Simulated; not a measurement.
```
Ta Se
1.0
     3.39072    0.00000    0.00000
    -1.69536    2.93645    0.00000
     0.00000    0.00000   12.63148
Ta Se
2 4
Cartesian
  0.0000 1.9576 3.1579
  1.6954 0.9788 9.4736
  0.0000 1.9576 11.1349
  1.6954 0.9788 1.4966
  1.6954 0.9788 4.8192
  0.0000 1.9576 7.8123
```

Space group P6₃/mmc; a structure from a database of computed crystals, not necessarily the ambient phase.

Level of theory: DFT LDA, scalar-relativistic, plane waves, PAW.

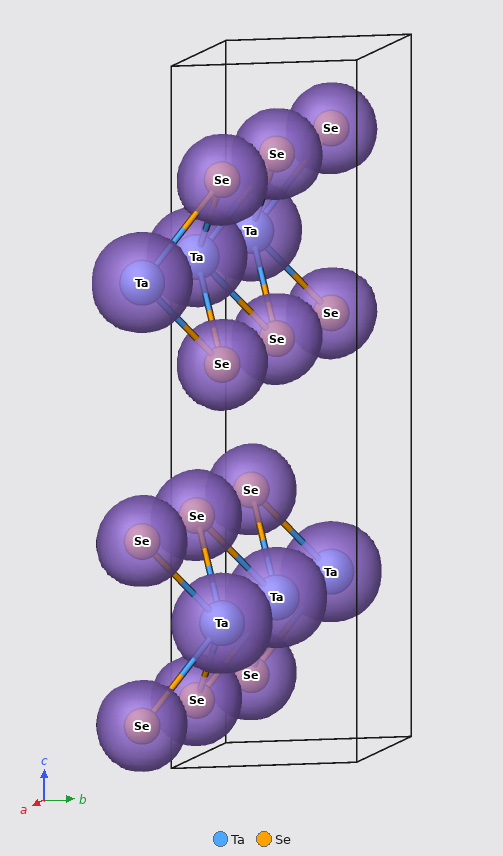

TaSe2. Isosurface of the valence electron density at 1 e/Å³ (purple), seen slightly off an axis. Sticks mark near contacts.

Core electrons are frozen (PAW), and the valence fields are smoothed inside the atomic spheres.

What does this surface tell about the bonding?

Answer. At this value the density breaks into separate islands; it holds about 70 % of the electrons treated as valence (semicore included). It bridges none of the near contacts. It is pinched off along the shortest Ta–Se (2.57 Å) contacts. On the grid the lowest density along these lines, outside the cores, is 0.5 e/Å³ (Ta–Se, 2.57 Å).

Does the calculation make it a metal, or give it a gap?

Answer. It has no gap at the Fermi level in this calculation; for some compounds with open d or f shells that is a failure of the functional, or of the magnetic order tried, and not a property.

Time and hardware: the LDA cell relaxation behind this (6 atoms in its input) took 39 s (wall time) on 4 threads of Intel Xeon Platinum 8259CL (Skylake/Cascade Lake), with a peak memory of 0.76 GiB. Launch command: `dft run input.yaml --threads 4 --pin off --max-ram 8192MiB --backend cpu --events-out ev --progress --plain --runs-dir out`. The host was shared, so the time is rough. The program was a development build.
